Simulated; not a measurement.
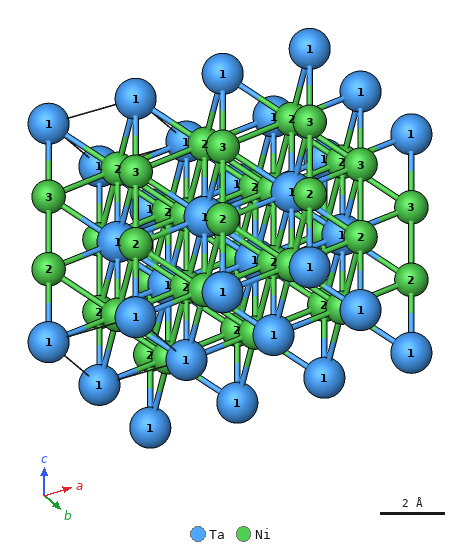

Reference structure: a crystal of TaNi₂ (set up in I4/mmm). The picture is a ball-and-stick view of the conventional cell (2 times the calculation's cell), repeated 3 × 2 × 1 with one cell outlined, seen from a free direction. Lengths and directions refer to the drawn axes.

Computed with an electronic-structure code, DFT PBE, scalar-relativistic, plane waves, PAW. Settings: plane-wave cutoff 420 eV; k-point mesh 18 × 18 × 18; occupations gaussian; smearing width 0.1 eV; no spin polarisation.

Now this is done to it. The volume is changed by −6.0 %. The cell's shape and the atoms are relaxed at that volume.

Question: Predict the response.

Answer: Energy change: +35.6 meV per atom. The pressure goes from 0.0 to 15.2 GPa. The drawn cell changes as follows: a = b 3.175 → 3.106 Å (−2.2 %), c 7.898 → 7.755 Å (−1.8 %); the volume changes by −6.0 %. The largest moves relative to the cell, 0.011 Å, are those of Ni2 and Ni3. Ni2 goes along −c. Ta stays in place. Some distances before and after: Ni–Ni 2.607 → 2.542 Å, Ni–Ta 2.637 → 2.578 Å, Ni–Ta 2.600 → 2.552 Å, Ni–Ni 2.623 → 2.599 Å. The space group stays I4/mmm (No. 139).

The changed structure in the same view:

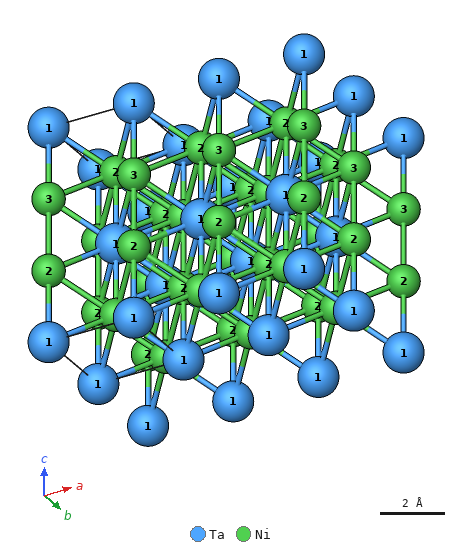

Wall time of the runs with 3 atoms in the input: PBE fixed-volume relaxation, 39 s; PBE cell relaxation, 78 s. They ran on one thread of AMD EPYC 9R45 (Zen 5). Launch command: `dft run input.yaml --threads 1 --pin off --max-ram 2560MiB --backend cpu --events-out ev --progress --plain --runs-dir out`. This isn't a like-for-like benchmark. The hosts were shared, and the program was a development build.
